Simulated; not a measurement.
Start from this file.

```
CELL_PARAMETERS angstrom
3.18454 0.00000 0.00000
-1.59227 2.75790 0.00000
0.00000 0.00000 23.74245
ATOMIC_POSITIONS crystal
Hf 0.00000 0.00000 0.00082
Hf 0.00000 0.00000 0.22313
Hf 0.66667 0.33333 0.11059
N 0.33333 0.66667 0.27929
N 0.33333 0.66667 0.16395
Hf 0.66667 0.33333 0.33415
Hf 0.66667 0.33333 0.55646
Hf 0.33333 0.66667 0.44392
N 0.00000 0.00000 0.61262
N 0.00000 0.00000 0.49728
Hf 0.33333 0.66667 0.66748
Hf 0.33333 0.66667 0.88979
Hf 0.00000 0.00000 0.77725
N 0.66667 0.33333 0.94596
N 0.66667 0.33333 0.83061
```

Give a crystallographic description of this input.

It has the composition Hf$_{3}$N$_{2}$. The atoms follow space group R3m (No. 160); the Bravais lattice is rhombohedral (trigonal R). The cell holds 15 atoms (9 Hf, 6 N), Z = 3. Neighbours within bonding distance: Hf 15 to 18 (mean 16.0) and N 6.

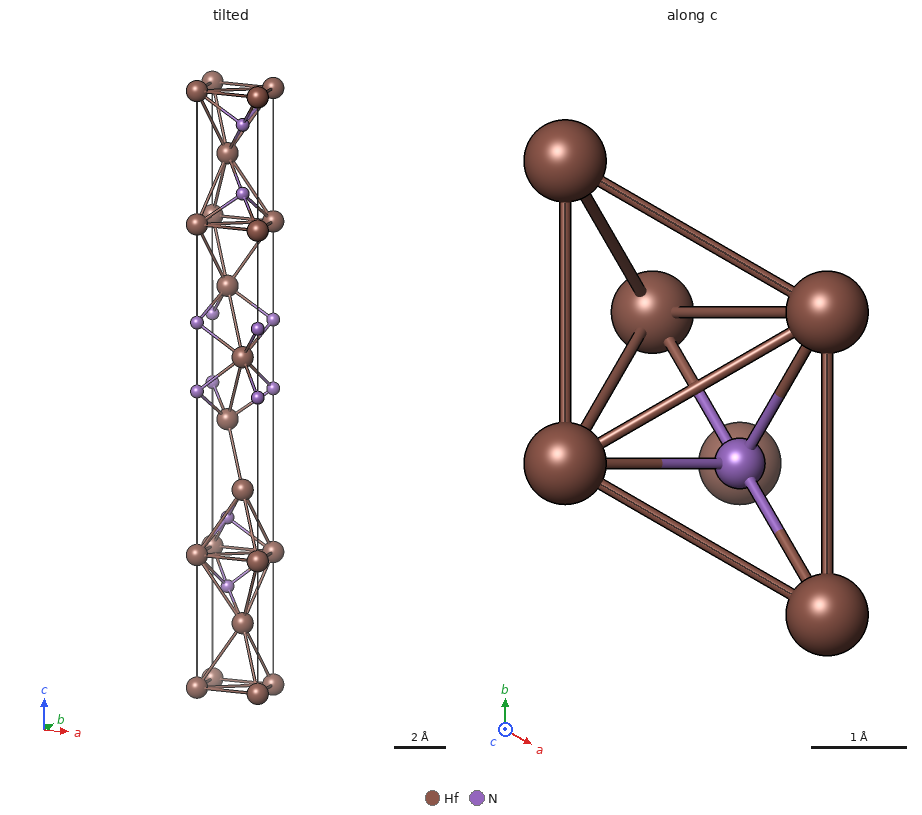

This ball-and-stick model is shown slightly off an axis and along the c axis. The conventional unit cell is drawn as a box.

The structure was taken from a structure listed in the Materials Project. The geometry was optimised with DFT r2SCAN, scalar-relativistic, plane waves, PAW.
